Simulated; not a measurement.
Take the following structure.

```
CELL_PARAMETERS angstrom
4.23000 0.00000 0.00000
0.00000 4.23000 0.00000
0.00000 0.00000 4.18770
ATOMIC_POSITIONS crystal
Nb 0.00000 0.00000 0.00000
Nb 0.50000 0.50000 0.00000
Nb 0.50000 0.00000 0.50000
Nb 0.00000 0.50000 0.50000
```

Q: Work out the structure from the coordinates.

A: The element is niobium. Strictly the space group is I4/mmm (No. 139, within 0.01 Å). It is a distorted form of a face-centred cubic structure, space group Fm-3m (No. 225) within 0.25 Å: face-centred cubic (Cu type). The cell holds four atoms. The neighbours of Nb are twelve Nb in a cuboctahedral arrangement at 2.98 to 2.99 Å. The bonds build a three-dimensional framework.

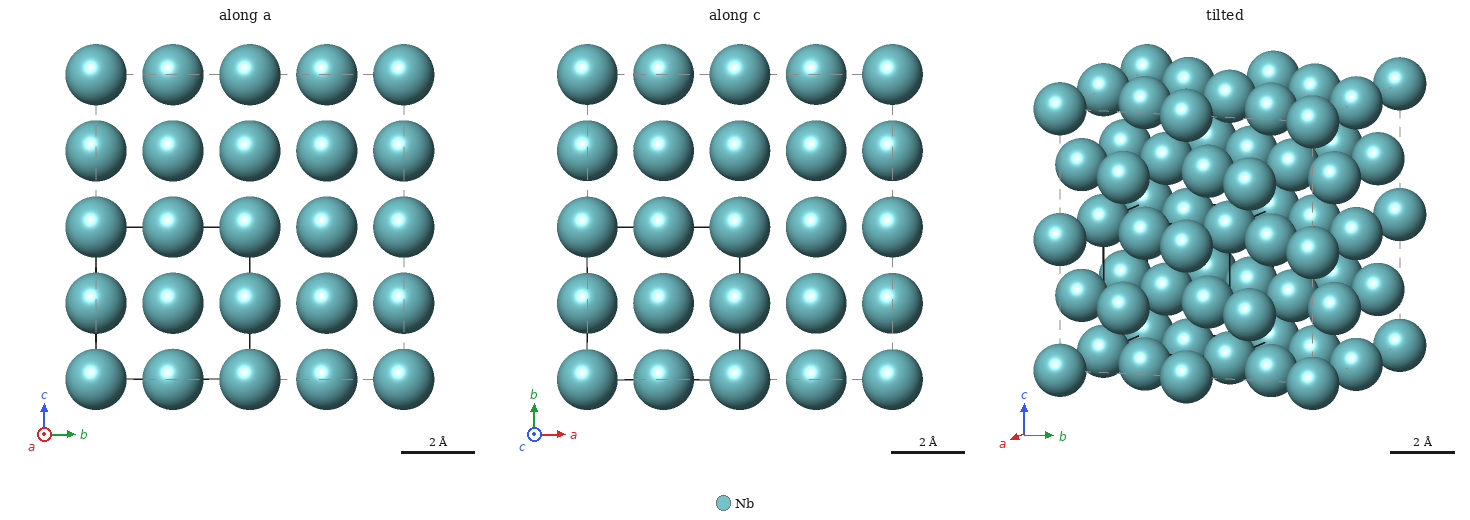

We look at a spheres-only model of the crystal along the a axis, along the c axis and slightly off an axis. One drawn cell (a repeat of the simulation cell) is drawn solid; the view covers 2×2×2 cells. Colours: niobium teal.

The structure was taken from a structure as deposited in the Crystallography Open Database. The cell was then strained or its atoms displaced on purpose. It was the input of a calculation with the program.

At this level of theory the cell isn't at rest (stretched, at -5 GPa), so its distances can differ from those at equilibrium, the more so the softer the solid.

The run behind this took 15 s of wall time on one thread of Arm Neoverse V2, with a peak memory of 0.39 GiB. Launch command: `dft run input.yaml --threads 1 --pin off --max-ram 3072MiB --backend cpu --events-out ev --progress --plain --runs-dir out`. The host was shared, and the program was a development build.
